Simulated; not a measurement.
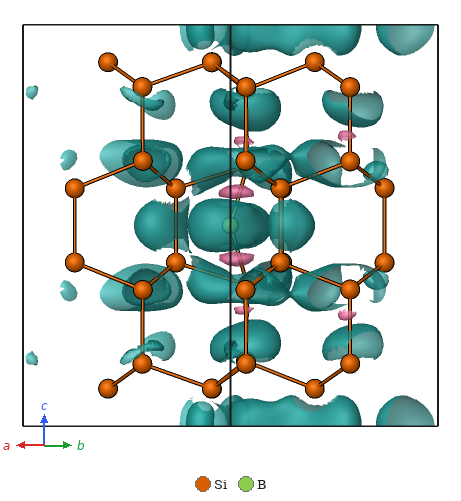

Figure. Interstitial B in Si (32-site supercell, charge +1 at the neutral defect's positions). Change of density from the neutral defect, for each electron removed, positive where density is lost: teal surfaces at +0.003 and pink ones at −0.003 1/Å³, in the supercell (defect at the centre) seen along [110] (the regions close to the nuclei are left out). Cores are masked to 0.8 Å (Si) and 0.7 Å (B).

Host space group P6_3/mmc; k mesh 3×3×1, Gaussian smearing of 0.05 eV; spin-polarised; the charge is compensated by a uniform background, with no correction for the cell's size. The B atom has relaxed 0.5 Å away from where it was put; distances are from its end position. Periodic copies of the defect are only 7.6 Å apart, so its states may overlap. The defect started at one place with small seeded moments; other sites and spin states weren't tried.

Theory: DFT PBE, scalar-relativistic, plane waves, PAW.

In a PAW calculation such maps are meaningful between the atoms, not at the nuclei.

### Does the defect hold the charge?

The map is the change of the whole density, so it holds the host's screening as well as the carrier: under 10 % of it stands above the even share that like atoms far from the site hold, and about 25 % lies on the seven atoms within 2.3 Å of the site, out of 33.
- Shares are sums over atomic cells sized by the Bader volumes.
- The moment goes from 0.0 to 0.2 μB; a value that isn't whole means levels partly filled under the smearing.
- The charged cell has no gap at its Fermi level and the moment changes by less than the charge: the charge is exchanged largely with partly filled bands or levels, so in this small cell it isn't a clean charge state of the defect, whatever the isolated defect does.
- The neutral cell has no gap at its Fermi level: its highest electrons sit in a partly filled band, so moments needn't be whole; PBE's narrow gaps, its spreading of carriers and the small cell can add to this.

Run times: 3 min (charged defect), 2.6 s (perfect supercell) and 3 min (neutral defect), on 4 threads of Arm Neoverse V1, on a shared host.
